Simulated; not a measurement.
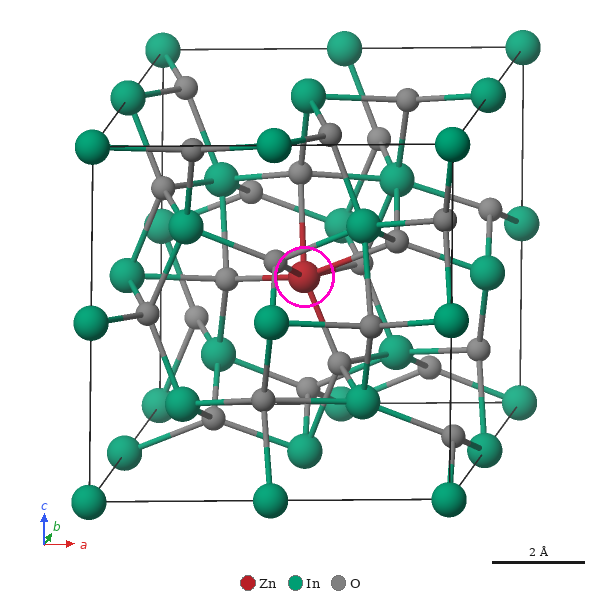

Ball-and-stick representation of a periodic structure, projected slightly off an axis. Thin lines show the supercell, with boundary atoms drawn in all their periodic places. The host is In₂O₃, in a cell of 40 sites, and the cell carries a charge of -1. A ring marks the defect's site.

Question: Spot the defect.

Answer: Zinc on an indium site (a substitutional impurity). It is bonded to six O at about 2.1 to 2.3 Å. Some metal-metal contacts may not be counted.

The atoms were relaxed in the host's cell with DFT PBEsol, scalar-relativistic, plane waves, PAW.

The PBEsol relaxation behind this (40 atoms in its input) needed 43 s on 8 threads of Arm Neoverse V1, with a peak memory of 1.4 GiB. The machine was shared with other jobs. The program was a development build.
